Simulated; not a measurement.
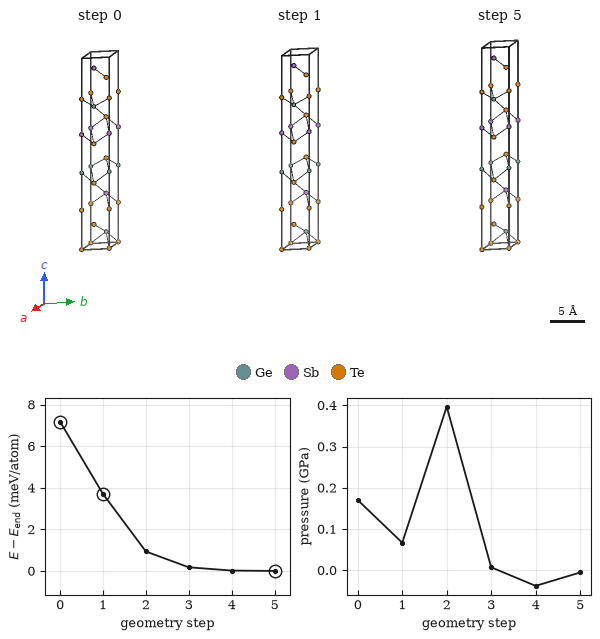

Frames of a relaxation of a crystal of GeSbTe3 (set up in R3m), marked on the history of the run. A ball-and-stick model of the conventional cell (3 times the calculation's cell), seen slightly off an axis. Lengths and directions refer to the drawn axes.

Case: relaxed functional: PBE.

These are results of DFT PBE, scalar-relativistic, plane waves, PAW, not measurements. Set-up: plane-wave cutoff 420 eV; k-point mesh 12 × 12 × 12; occupations gaussian; smearing width 0.1 eV; no spin polarisation; cell and atoms relaxed; force threshold 0.01 eV/Å; at most 60 steps.

Q: What happens along the run?

A: The run was cut off at its time limit before it had confirmed the relaxation, so the last structure need not be the relaxed one. A Te atom moves most relative to the cell: 0.16 Å along +c. By element the largest moves are Te 0.16 Å, Sb 0.07 Å, Ge 0.06 Å. The volume changes by +2.8 %, with a = b 4.207 → 4.155 Å (−1.2 %), c 29.614 → 31.202 Å (+5.4 %). Near-neighbour distances that change, for instance: Te–Te 3.555 → 3.872 Å, Ge–Te 2.859 → 2.833 Å, Ge–Te 3.140 → 3.161 Å, Sb–Te 3.037 → 3.017 Å. The space group stays R3m (No. 160). Over 5 geometry steps the energy falls by 7.2 meV per atom. The largest force component goes from 0.15 to 0.0036 eV/Å. The pressure goes from 0.17 to −0.01 GPa. From step 0 to 1: Te atoms move most (0.04 Å), volume +0.7 %, energy −3.5 meV per atom. From step 1 to 5: a Te atom moves most (0.12 Å), volume +2.1 %, energy −3.7 meV per atom.

Timing: the PBE cell relaxation behind this (5 atoms in its input) was stopped at its time limit after 16 min of wall time on one thread of Intel Xeon at 2.7 GHz, with a peak memory of 1.1 GiB. Launch command: `dft run input.yaml --threads 1 --pin off --max-ram 2560MiB --backend cpu --events-out ev --progress --plain --runs-dir out`. The host was shared with other jobs. The program was a development build.
